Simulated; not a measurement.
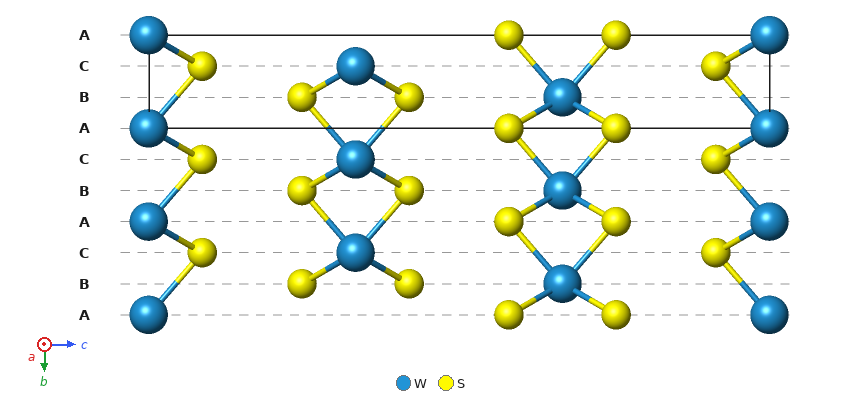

Projection along an edge of the hexagonal mesh, stacking direction c to the right. The dashed lines mark the three columns A (0, 0), B (1/3, 2/3) and C (2/3, 1/3). The sequence starts with the first layer at or above the cell's origin.

WS₂: coordinates from a relaxation with the program, DFT, PBE-D4, plane waves, PAW.

### Give the sequence of layers in one repeat, with element and column.

W(A) – S(C) – S(B) – W(C) – S(B) – S(A) – W(B) – S(A) – S(C) (nine layers in 18.22 Å).

### How are the S layers alone stacked?

S layers alone: CBBAAC, a sequence in which some neighbouring layers lie directly above each other.

### Which positions between or in the S layers do the other atoms fill?

W: three trigonal-prismatic sites in each hexagonal cell. Three of the six gaps between S layers are empty, 2.93 Å wide.

### What short polytype symbol fits?

Polytype symbol 3R, the symbol of a layered MX2 polytype (number of slabs in the repeat and lattice).

The PBE-D4 relaxation behind this (3 atoms in its input) took 25 s of wall time on 2 threads of Arm Neoverse N1, with a peak memory of 0.39 GiB. The host was shared, so the time is rough. The program was a development build.
